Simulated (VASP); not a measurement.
# Be3N2: what the fields show

Input

```
ALGO = Fast ; EDIFF = 1E-6
ENCUT = 520 ; GGA = PE
ISIF = 2 ; ISMEAR = 0
LASPH = T ; LCHARG = T
LELF = T ; LREAL = Auto
LVHAR = T ; LWAVE = F
NBANDS = 90 ; NELM = 100
PREC = Accurate ; SIGMA = 0.02
```

Launched as:

```sh
cat potpaw_PBE.64/Be/POTCAR potpaw_PBE.64/N/POTCAR > POTCAR
mpirun -np 1 vasp_std > vasp.out
```

Space group Ia-3; a structure from a database of computed crystals, not necessarily the ambient phase; computed pressure about 2 GPa in this cell.

Theory: Kohn-Sham DFT of a periodic cell, PBE, VASP PAW PBE potentials, recommended (VASP 6.6.1).

In a PAW calculation such maps are meaningful between the atoms, not at the nuclei.

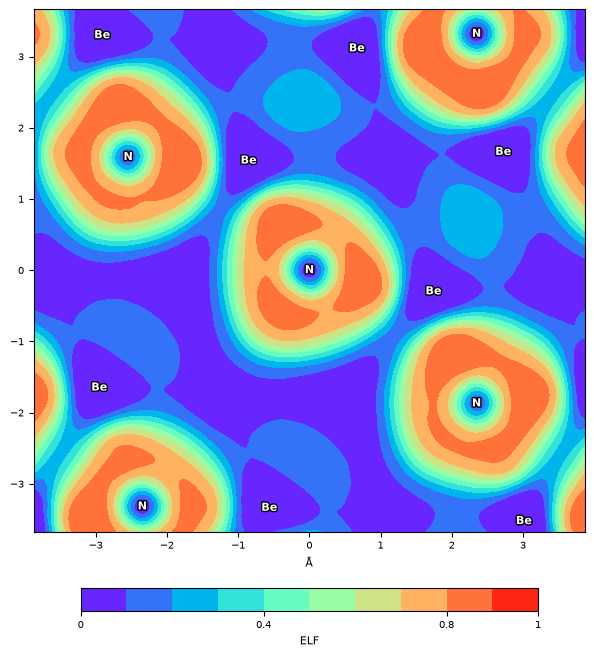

Figure 1. Electron localisation function on the (001) plane of the calculation cell.

> Describe what can be read from this map.

The section cuts through Be and N sites. Be–N (1.70 Å): the ELF peaks at about 0.85 in the valence shell of N, 0.7 Å from its nucleus, and is about 0.85 at the midpoint. Be–N (1.76 Å): the ELF peaks at about 0.85 in the valence shell of N, 0.7 Å from its nucleus, and is about 0.85 at the midpoint.

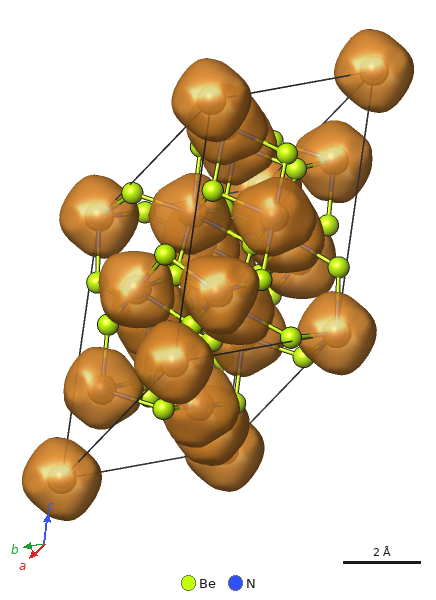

Figure 2. Isosurface of the ELF at 0.65 (orange), seen at an oblique angle. Only the valence region is drawn (cores and ρ < 0.01 e/Å³ removed). Sticks mark near contacts.

> Where are the electrons localised?

The surface consists of 16 regions wrapped around N (the valence shell of each), counted in one cell of 40 atoms. Any copies at cell faces, edges or corners count once. Along the contacts the grid gives the following. Be–N (1.75 Å): the ELF peaks at about 0.85 in the valence shell of N, 0.7 Å from its nucleus, and is about 0.85 at the midpoint.

> Metal or insulator at this level of theory?

It is gapped, with a Kohn–Sham gap of 3.3 eV on the k-point mesh, an upper bound to the gap of this method.

The PBE single point behind this (40 atoms in its input) took 8.5 min of wall time on one MPI rank of Intel Xeon Platinum 8259CL (Skylake/Cascade Lake). The host was shared, so the time is rough.
